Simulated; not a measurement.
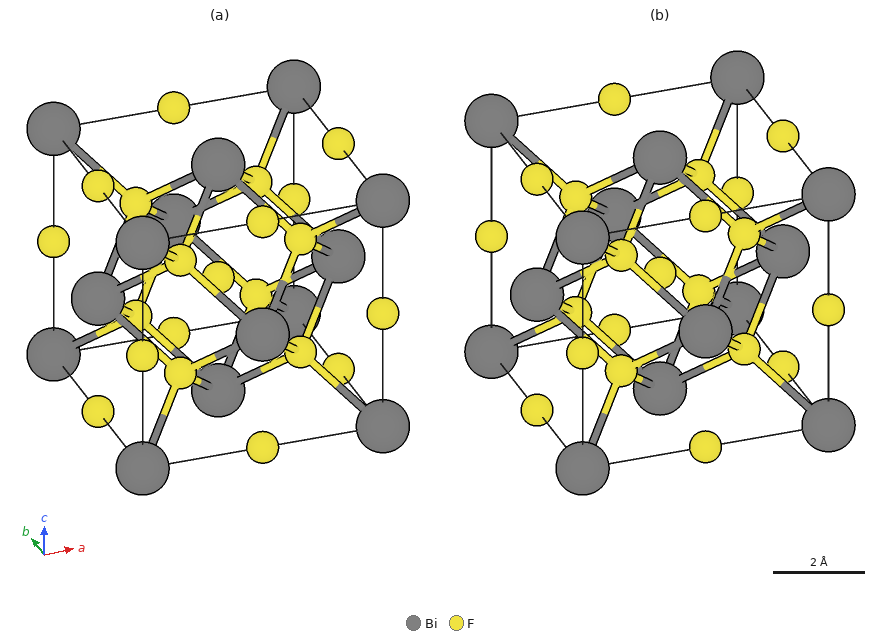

Left: a crystal of BiF3 (built on the measured structure type). Right: the same structure after one change, at the same scale. The picture is a ball-and-stick view of the conventional cell (4 times the calculation's cell), seen from a free direction. Lengths and directions refer to the drawn axes.

All numbers below come from an electronic-structure code, DFT, PBE, plane waves, PAW. Set-up: plane-wave cutoff 420 eV; k-point mesh 8 × 8 × 8; occupations fermi dirac; smearing width 0.02 eV; no spin polarisation.

What was changed?

Answer. All lengths are scaled by +2.4 % (volume +7.2 %), the atoms keeping their fractional coordinates. No relaxation follows.

How do the computed properties respond?

Answer. Some distances before and after: Bi–F 2.462 → 2.520 Å. The space group stays Fm-3m (No. 225). The energy falls by 12.4 meV per atom. The pressure goes from 7.5 to −2.1 GPa. All forces vanish by symmetry.

Cost: of two timed runs behind this (PBE single point; inputs of 4 atoms), the shorter took 0.64 s of wall time and the longer 0.65 s, on 4 threads of Arm Neoverse V2. The hosts were shared, so the times are rough. The program was a development build.
